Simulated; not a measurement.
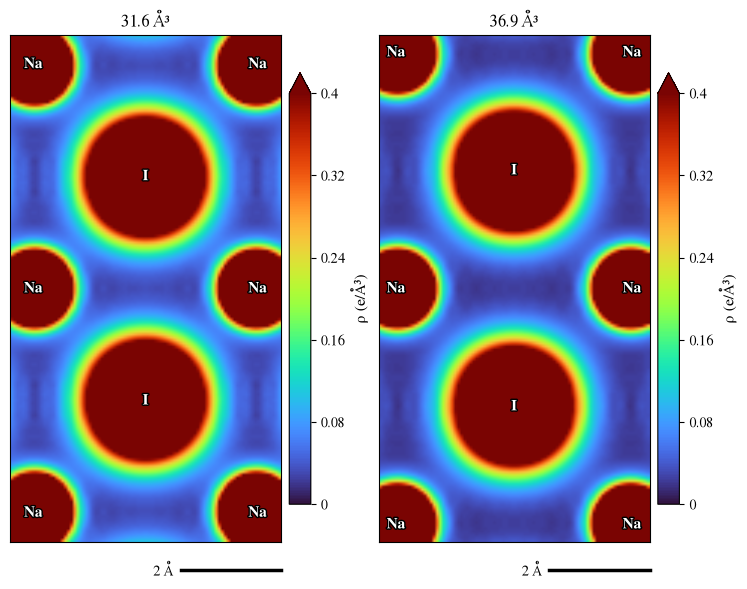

NaI. The valence charge density (pseudo) of cells scaled evenly to different volumes (given per atom above each panel), on the (110) plane of each (indices in the axes of the cell below), at one length scale and on one colour scale.

Level of theory: DFT PBE, scalar-relativistic, plane waves, PAW.

Core electrons are frozen (PAW), and the valence fields are smoothed inside the atomic spheres.

The largest cell:

```
Na I
1.0
     0.00000    3.32812    3.32812
     3.32812    0.00000    3.32812
     3.32812    3.32812    0.00000
Na I
1 1
Direct
  0.00000 0.00000 0.00000
  0.50000 0.50000 0.50000
```

| volume (Å³/atom) | Na–I contact in the plane (Å) | ρ at its midpoint (e/Å³) | pressure (GPa) | gap on the mesh (eV) | 
| --- | --- | --- | --- | --- |
| 31.65 | 3.163 | 0.142 | 1.8 | 3.84 | 
| 34.78 | 3.264 | ? | ? | ? | 
| 36.86 | 3.328 | 0.109 | −0.8 | 3.44 | 

**Estimate the missing row, and compare with the calculation.**

Over the known rows ln ρ falls by 1.60 per Å of Na–I distance (the line through the two), which gives 0.121 e/Å³ at 3.264 Å; the calculation gives 0.121 e/Å³. For the pressure, a straight line in volume between the neighbouring rows gives 0.2 GPa; the calculation gives 0.0. For the gap on the mesh, a straight line in volume between the neighbouring rows gives 3.60 eV; the calculation gives 3.58.

Cost: 3 timed runs behind this (PBE single point; inputs of 2 atoms) took 2.2 to 14 s of wall time each, on one thread of Arm Neoverse V1. Launch command: `dft run input.yaml --threads 1 --pin off --max-ram 2560MiB --backend cpu --events-out ev --progress --plain --runs-dir out`. The hosts were shared, so the times are rough. The program was a development build.
